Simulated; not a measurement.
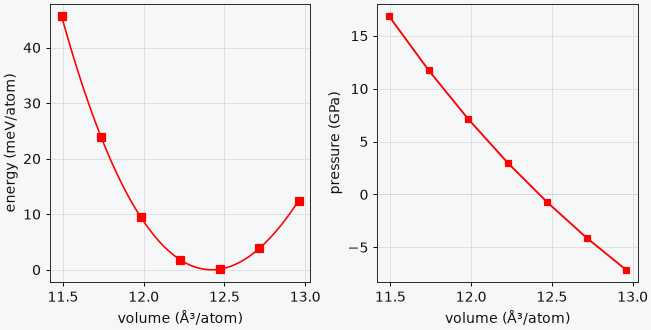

Caption: Energy and pressure against volume for TiO₂, space group C2/m (No. 12).

A third-order Birch–Murnaghan fit gives V0 = 12.42 Å³/atom, B0 = 184 GPa and B′ = 4.2. The energy is 45.64 meV/atom at volume 11.49 Å³/atom and 12.42 meV/atom at 12.96 Å³/atom; the lowest computed point is at volume 12.47 Å³/atom (0.10 meV/atom), in a single well. The pressure falls from 16.85 GPa at volume 11.49 Å³/atom to −7.12 GPa at 12.96 Å³/atom, and changes sign near 12.42 Å³/atom.

Computed with an electronic-structure code: plane-wave DFT, no spin polarisation; energies at scaled volumes of the given cell, shape and fractions fixed, counted from the fit's minimum, third-order Birch-Murnaghan fit. Level: RPBE.

- k mesh: 8×8×4
- occupations: Fermi–Dirac
- smearing width: 0.05 eV
- potentials: built-in PAW
- wave cutoff: 420 eV
- density cutoff: 1680 eV

Structure:
```cif
data_structure
_symmetry_space_group_name_H-M 'P 1'
_symmetry_Int_Tables_number 1
_cell_length_a 6.4354
_cell_length_b 6.4354
_cell_length_c 6.6162
_cell_angle_alpha 106.182
_cell_angle_beta 106.182
_cell_angle_gamma 34.036
_cell_volume 146.71
loop_
_atom_site_label
_atom_site_type_symbol
_atom_site_fract_x
_atom_site_fract_y
_atom_site_fract_z
_atom_site_occupancy
Ti1 Ti 0.90007 0.90007 0.28960 1
Ti2 Ti 0.19529 0.19529 0.28376 1
Ti3 Ti 0.09993 0.09993 0.71040 1
Ti4 Ti 0.80471 0.80471 0.71624 1
O1 O 0.36193 0.36193 0.29340 1
O2 O 0.26349 0.26349 0.65250 1
O3 O 0.86719 0.86719 0.99529 1
O4 O 0.73651 0.73651 0.34750 1
O5 O 0.94165 0.94165 0.63002 1
O6 O 0.13281 0.13281 0.00471 1
O7 O 0.63807 0.63807 0.70660 1
O8 O 0.05835 0.05835 0.36998 1
```

Keep in mind: the functional was run on potentials made for another functional; the atomic fractions, and in a volume scan the shape, are frozen while scaling, which makes layered, chain and framework solids too stiff.

The RPBE equation of state behind this (12 atoms in its input) took 5 min of wall time on 2 threads of Intel Xeon at 2.5 GHz (Skylake/Cascade Lake). The host was shared, and the program was a development build.
